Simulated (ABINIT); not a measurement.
# CuPd (P1) in ABINIT: reference runs

Aim: a first look at CuPd with PBE, on the cell as given.

Everything below comes from runs of ABINIT 10.8.3 (patched build). Logs are shortened: lines on timing, memory, paths and dates and some standing lists are left out, and cuts for length are marked. The log counts tension as positive stress, the text compression.

## 1. The crystal as given

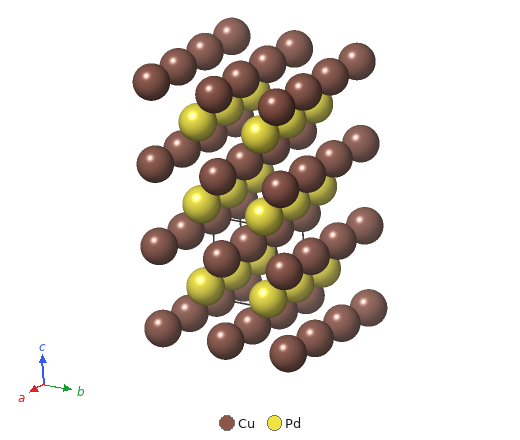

The structure, seen slightly off an axis (copper brown, palladium yellow).

## 2. Single point, PBE

run.abi

```
pp_dirpath "./"
pseudos "Cu.GGA_PBE-JTH.xml, Pd.GGA_PBE-JTH.xml"

structure "poscar:POSCAR"
natom 2
chkprim 0
chksymtnons 0
tolsym 1.0e-6

ecut 26.0
pawecutdg 48.0
pawxcdev 0

kptopt 1
ngkpt 10 9 8
nshiftk 1
shiftk 0.0 0.0 0.0

ixc 11

nband 23
occopt 3
tsmear 0.00183747

nstep 100
tolvrs 1.0e-9

iomode 3
prtwf 0
prtden 0
prteig 0
prtebands 0
enunit 1
```

POSCAR

```
CuPd
1.0
    2.6696380400      0.1145487000      0.1709563600
    0.1145487000      2.8200721900     -0.0867591400
    0.1709563600     -0.0867591400      3.4742897700
Cu Pd
1 1
Direct
    0.9977835000      0.0012433800      0.0014679500  Cu
    0.5022165000      0.4987566200      0.4985320500  Pd
```

Potentials or basis: JTH PAW PBE v2.0.

Started as:

```console
$ abinit run.abi > log 2>&1
```

run.abo:

```text
.Version 10.8.3 of ABINIT
 Symmetries : space group P1 (#  1); Bravais aP (primitive triclinic)
================================================================================
 Values of the parameters that define the memory need of the present run
     intxc =       0    ionmov =       0      iscf =      17    lmnmax =      18
     lnmax =       6     mgfft =      32  mpssoang =       3    mqgrid =    3001
     natom =       2  nloc_mem =       2    nspden =       1   nspinor =       1
    nsppol =       1      nsym =       1    n1xccc =       1    ntypat =       2
    occopt =       3   xclevel =       2
       mpw =        1128          nfft =       20736          nkpt =         362
 PAW method is used; the additional fine FFT grid is defined by:
   mgfftf=        45    nfftf =     51840
================================================================================
================================================================================

--------------------------------------------------------------------------------
------------- Echo of variables that govern the present computation ------------
--------------------------------------------------------------------------------
 -outvars: echo values of preprocessed input variables --------
            acell      1.0000000000E+00  1.0000000000E+00  1.0000000000E+00 Bohr
              amu      6.35460000E+01  1.06420000E+02
          chkprim           0
      chksymtnons           0
             ecut      2.60000000E+01 Hartree
           enunit           1
                       outvar_i_n : Printing only first  50 k-points.
              ixc          11
                       outvar_i_n : Printing only first  50 k-points.
         kptrlatt       10    0    0      0    9    0      0    0    8
          kptrlen      4.80247010E+01
            natom           2
            nband          23
            ngfft          24      27      32
          ngfftdg          32      36      45
             nkpt         362
            nstep         100
             nsym           1
           ntypat           2
                       prtocc : prtvol=0, do not print more k-points.
           occopt           3
        pawecutdg      4.80000000E+01 Hartree
         pawxcdev           0
           prtden           0
        prtebands           0
           prteig           0
            prtwf           0
            rprim      5.0448847509E+00  2.1646567108E-01  3.2306069988E-01
                       2.1646567108E-01  5.3291640944E+00 -1.6395101352E-01
                       3.2306069988E-01 -1.6395101352E-01  6.5654561473E+00
          spgroup           1
           tolsym      1.00000000E-06
           tolvrs      1.00000000E-09
           tsmear      1.83747000E-03 Hartree
            typat      1  2
           useylm           1
                       outvars : Printing only first  50 k-points.
           xangst      2.6641141702E+00  1.1767386609E-01  1.7556964432E-01
                       1.4830954198E+00  1.4208057089E+00  1.7746302107E+00
            xcart      5.0344461499E+00  2.2237137908E-01  3.3177854378E-01
                       2.8026441619E+00  2.6849336680E+00  3.3535650730E+00
             xred      9.9778350000E-01  1.2433800000E-03  1.4679500000E-03
                       5.0221650000E-01  4.9875662000E-01  4.9853205000E-01
            znucl       29.00000   46.00000

================================================================================

 chkinp: Checking input parameters for consistency.

================================================================================
== DATASET  1 ==================================================================

--- !DatasetInfo
iteration_state: {dtset: 1, }
dimensions: {natom: 2, nkpt: 362, mband: 23, nsppol: 1, nspinor: 1, nspden: 1, mpw: 1128, }
cutoff_energies: {ecut:  26.0, pawecutdg:  48.0, }
electrons: {nelect:   3.70000000E+01, charge:   0.00000000E+00, occopt:   3.00000000E+00, tsmear:   1.83747000E-03, }
meta: {optdriver: 0, ionmov: 0, optcell: 0, iscf: 17, paral_kgb: 0, }
...

 Exchange-correlation functional for the present dataset will be:
  GGA: Perdew-Burke-Ernzerhof functional - ixc=11
  J.P.Perdew, K.Burke, M.Ernzerhof, PRL 77, 3865 (1996)

 Real(R)+Recip(G) space primitive vectors, cartesian coordinates (Bohr,Bohr^-1):
 R(1)=  5.0448848  0.2164657  0.3230607  G(1)=  0.1992222 -0.0084003 -0.0100127
 R(2)=  0.2164657  5.3291641 -0.1639510  G(2)= -0.0084003  0.1881452  0.0051117
 R(3)=  0.3230607 -0.1639510  6.5654561  G(3)= -0.0100127  0.0051117  0.1529327
 Unit cell volume ucvol=  1.7549004E+02 bohr^3
 Angles (23,13,12)=  9.30717673E+01  8.35883918E+01  8.53418607E+01 degrees

 Coarse grid specifications (used for wave-functions):

 getcut: wavevector=  0.0000  0.0000  0.0000  ngfft=  24  27  32
         ecut(hartree)=     26.000   => boxcut(ratio)=   2.06672

 Fine grid specifications (used for densities):

 getcut: wavevector=  0.0000  0.0000  0.0000  ngfft=  32  36  45
         ecut(hartree)=     48.000   => boxcut(ratio)=   2.02859

--- Pseudopotential description ------------------------------------------------
- pspini: atom type   1  psp file is ./Cu.GGA_PBE-JTH.xml
 Pseudopotential format is: paw10
 basis_size (lnmax)=  6 (lmn_size= 18), orbitals=   0   0   1   1   2   2
 Spheres core radius: rc_sph= 2.00090475
 Shapefunction is SIN type: shapef(r)=[sin(pi*r/rshp)/(pi*r/rshp)]**2
 Radius for shape functions =  1.80603571
 Compensation charge density is not taken into account in XC energy/potential

- pspini: atom type   2  psp file is ./Pd.GGA_PBE-JTH.xml
 Pseudopotential format is: paw10
 basis_size (lnmax)=  6 (lmn_size= 18), orbitals=   0   0   1   1   2   2
 Spheres core radius: rc_sph= 2.51164926
 Shapefunction is SIN type: shapef(r)=[sin(pi*r/rshp)/(pi*r/rshp)]**2
 Radius for shape functions =  2.51164926
 Compensation charge density is not taken into account in XC energy/potential

   3.06167016E+03                                ecore*ucvol(ha*bohr**3)
--------------------------------------------------------------------------------

================================================================================

--- !BeginCycle
iteration_state: {dtset: 1, }
solver: {iscf: 17, nstep: 100, nline: 4, wfoptalg: 10, }
tolerances: {tolvrs: 1.00E-09, }
...

     iter   Etot(hartree)      deltaE(h)  residm     nres2
 ETOT  1  -313.78879963650    -3.138E+02 7.717E+01 1.702E+02
 ETOT  2  -330.86512225123    -1.708E+01 5.523E-01 1.832E+03
 ETOT  3  -327.13926758166     3.726E+00 8.366E-01 2.015E+02
 ETOT  4  -326.86550061307     2.738E-01 2.361E-01 5.562E+01
 ETOT  5  -326.81796664910     4.753E-02 2.707E-01 1.785E+01
 ETOT  6  -326.78994803359     2.802E-02 6.478E-02 5.364E+00
 ETOT  7  -326.78387727158     6.071E-03 1.468E-02 1.497E+00
 ETOT  8  -326.78600284997    -2.126E-03 1.244E-02 1.565E+00
 ETOT  9  -326.78654193997    -5.391E-04 1.019E-02 1.715E+00
 ETOT 10  -326.78167063075     4.871E-03 4.071E-03 3.605E-01
 ETOT 11  -326.78221153521    -5.409E-04 2.697E-03 6.409E-01
 ETOT 12  -326.78274277552    -5.312E-04 2.169E-03 1.403E+00
 ETOT 13  -326.78335693107    -6.142E-04 1.387E-03 1.893E+00
 ETOT 14  -326.78143032949     1.927E-03 7.682E-04 2.919E-01
 ETOT 15  -326.78132354041     1.068E-04 7.002E-04 1.462E-01
 ETOT 16  -326.78123807606     8.546E-05 4.001E-04 3.151E-03
 ETOT 17  -326.78126432060    -2.624E-05 8.894E-04 3.014E-04
 ETOT 18  -326.78126714048    -2.820E-06 1.886E-04 1.834E-04
 ETOT 19  -326.78126703184     1.086E-07 2.031E-04 3.849E-05
 ETOT 20  -326.78126698809     4.375E-08 1.028E-04 2.194E-05
 ETOT 21  -326.78126705301    -6.492E-08 2.171E-04 4.079E-06
 ETOT 22  -326.78126705365    -6.362E-10 1.075E-04 2.069E-06
 ETOT 23  -326.78126705030     3.343E-09 2.173E-04 7.265E-07
 ETOT 24  -326.78126704970     5.992E-10 1.033E-04 1.458E-07
 ETOT 25  -326.78126704962     7.947E-11 1.993E-04 3.447E-08
 ETOT 26  -326.78126704960     2.740E-11 9.112E-05 9.922E-09
 ETOT 27  -326.78126704959     9.209E-12 1.693E-04 3.466E-10

 At SCF step   27       nres2   =  3.47E-10 < tolvrs=  1.00E-09 =>converged.

 Cartesian components of stress tensor (hartree/bohr^3)
  sigma(1 1)= -5.36953987E-04  sigma(3 2)= -3.77978734E-04
  sigma(2 2)= -3.43399490E-04  sigma(3 1)=  4.79479163E-04
  sigma(3 3)= -4.96003965E-04  sigma(2 1)=  2.68728651E-04

--- !ResultsGS
iteration_state: {dtset: 1, }
comment   : Summary of ground state results
lattice_vectors:
- [  5.0448848,   0.2164657,   0.3230607, ]
- [  0.2164657,   5.3291641,  -0.1639510, ]
- [  0.3230607,  -0.1639510,   6.5654561, ]
lattice_lengths: [   5.05985,    5.33608,    6.57544, ]
lattice_angles: [ 93.072,  83.588,  85.342, ] # degrees, (23, 13, 12)
lattice_volume:   1.7549004E+02
convergence: {deltae:  9.209E-12, res2:  3.466E-10, residm:  1.693E-04, diffor: null, }
etotal    :  -3.26781267E+02
entropy   :   0.00000000E+00
fermie    :   3.59398254E-01
cartesian_stress_tensor: # hartree/bohr^3
- [ -5.36953987E-04,   2.68728651E-04,   4.79479163E-04, ]
- [  2.68728651E-04,  -3.43399490E-04,  -3.77978734E-04, ]
- [  4.79479163E-04,  -3.77978734E-04,  -4.96003965E-04, ]
pressure_GPa:   1.3498E+01
xred      :
- [  9.9778E-01,   1.2434E-03,   1.4679E-03, Cu]
- [  5.0222E-01,   4.9876E-01,   4.9853E-01, Pd]
cartesian_forces: # hartree/bohr
- [  2.31916900E-03,  -2.02156491E-03,  -3.32364317E-03, ]
- [ -2.31916900E-03,   2.02156491E-03,   3.32364317E-03, ]
force_length_stats: {min:   4.52900359E-03, max:   4.52900359E-03, mean:   4.52900359E-03, }
...

 Integrated electronic density in atomic spheres:
 ------------------------------------------------
 Atom  Sphere_radius  Integrated_density
    1        2.00090         17.38135629
    2        2.51165         17.05224314

================================================================================

 ----iterations are completed or convergence reached----

 Mean square residual over all n,k,spin=   38.539E-09; max=  16.934E-05
 reduced coordinates (array xred) for    2 atoms
       0.997783500000      0.001243380000      0.001467950000
       0.502216500000      0.498756620000      0.498532050000
 rms dE/dt=  1.4476E-02; max dE/dt=  2.0590E-02; dE/dt below (all hartree)
    1      -0.010360214458      0.009818530935      0.020590339938
    2       0.010016990358     -0.009634101100     -0.020890787113

 cartesian coordinates (angstrom) at end:
    1      2.66411417023561     0.11767386608649     0.17556964431644
    2      1.48309541976439     1.42080570891351     1.77463021068356

 cartesian forces (hartree/bohr) at end:
    1      0.00231916899614    -0.00202156491460    -0.00332364317291
    2     -0.00231916899614     0.00202156491460     0.00332364317291
 frms,max,avg= 2.6148214E-03 3.3236432E-03   3.346E-05 -1.802E-05  2.078E-05 h/b

 cartesian forces (eV/Angstrom) at end:
    1      0.11925646468942    -0.10395304751681    -0.17090860362069
    2     -0.11925646468942     0.10395304751681     0.17090860362069
 frms,max,avg= 1.3445952E-01 1.7090860E-01   1.721E-03 -9.268E-04  1.069E-03 e/A
 length scales=  1.000000000000  1.000000000000  1.000000000000 bohr
              =  0.529177210544  0.529177210544  0.529177210544 angstroms
 Fermi (or HOMO) energy (eV) =   9.77972   Average Vxc (eV)= -12.39351
 Eigenvalues (   eV  ) for nkpt= 362  k points:
 kpt#   1, nband= 23, wtk=  0.00139, kpt=  0.0000  0.0000  0.0000 (reduced coord)
-102.19450  -74.27608  -59.64282  -59.53748  -59.51598  -40.05902  -39.90001  -39.86700
   1.65802    4.76158    4.96129    6.36983    7.07163    7.90477    8.05754    8.74535
   9.23999    9.41217    9.93940   14.25955   20.59465   21.61318   22.87709
 prteigrs : prtvol=0 or 1, do not print more k-points.

--- !EnergyTerms
iteration_state     : {dtset: 1, }
comment             : Components of total free energy in Hartree
kinetic             :  2.41844535397620E+01
hartree             :  5.70806851950776E+01
xc                  : -7.02777910309165E+00
Ewald energy        : -2.21962612763089E+02
psp_core            :  1.74464042465909E+01
local_psp           : -1.54532047617050E+02
PAW spherical_terms : -4.19699385848018E+01
internal            : -3.26780835086602E+02
'-kT*entropy'       : -4.26404355494713E-04
total_energy        : -3.26781261490957E+02
total_energy_eV     : -8.89217112437936E+03
...

--- !EnergyTermsDC
iteration_state     : {dtset: 1, }
comment             : '"Double-counting" decomposition of free energy'
band_energy         : -2.93572735363006E+01
Ewald energy        : -2.21962612763089E+02
psp_core            :  1.74464042465909E+01
xc_dc               : -5.56290672423851E+01
PAW spherical_terms : -3.72782913500471E+01
internal            : -3.26780840645231E+02
'-kT*entropy'       : -4.26404355494713E-04
total_energy_dc     : -3.26781267049587E+02
total_energy_dc_eV  : -8.89217127563737E+03
...

--- !EnergyTermsWithPAWCore
iteration_state     : {dtset: 1, }
comment             : 'Components of total free energy, including PAW core contributions'
Total energy        : -6.70101201413000E+03
Total energy DC     : -6.70101201968863E+03
Total energy (eV)   : -1.82343826155450E+05
Total energy DC (eV): -1.82343826306708E+05
...

 Cartesian components of stress tensor (hartree/bohr^3)
  sigma(1 1)= -5.36953987E-04  sigma(3 2)= -3.77978734E-04
  sigma(2 2)= -3.43399490E-04  sigma(3 1)=  4.79479163E-04
  sigma(3 3)= -4.96003965E-04  sigma(2 1)=  2.68728651E-04

-Cartesian components of stress tensor (GPa)         [Pressure=  1.3498E+01 GPa]
- sigma(1 1)= -1.57977317E+01  sigma(3 2)= -1.11205183E+01
- sigma(2 2)= -1.01031618E+01  sigma(3 1)=  1.41067640E+01
- sigma(3 3)= -1.45929405E+01  sigma(2 1)=  7.90626988E+00

== END DATASET(S) ==============================================================
================================================================================

 -outvars: echo values of variables after computation  --------
            acell      1.0000000000E+00  1.0000000000E+00  1.0000000000E+00 Bohr
           etotal     -3.2678126705E+02
            fcart      2.3191689961E-03 -2.0215649146E-03 -3.3236431729E-03
                      -2.3191689961E-03  2.0215649146E-03  3.3236431729E-03
            rprim      5.0448847509E+00  2.1646567108E-01  3.2306069988E-01
                       2.1646567108E-01  5.3291640944E+00 -1.6395101352E-01
                       3.2306069988E-01 -1.6395101352E-01  6.5654561473E+00
           strten     -5.3695398737E-04 -3.4339949048E-04 -4.9600396462E-04
                      -3.7797873355E-04  4.7947916306E-04  2.6872865119E-04
           xangst      2.6641141702E+00  1.1767386609E-01  1.7556964432E-01
                       1.4830954198E+00  1.4208057089E+00  1.7746302107E+00
             xred      9.9778350000E-01  1.2433800000E-03  1.4679500000E-03
                       5.0221650000E-01  4.9875662000E-01  4.9853205000E-01
 Calculation completed.
```

Run time: 9.7 min. Hardware: 1 thread of Arm Neoverse V1, shared host; peak memory 0.36 GiB.

Results:

```
Free energy            : -8892.1713 eV
Pressure               : 13.5 GPa
Largest force          : 0.233 eV/Å
Band gap on the k mesh : none (metal or under the smearing width)
```

Forces on the atoms (eV/Å):
```
Cu   0.119 -0.104 -0.171
Pd  -0.119  0.104  0.171
```

Caveat: the atomic spheres overlap.
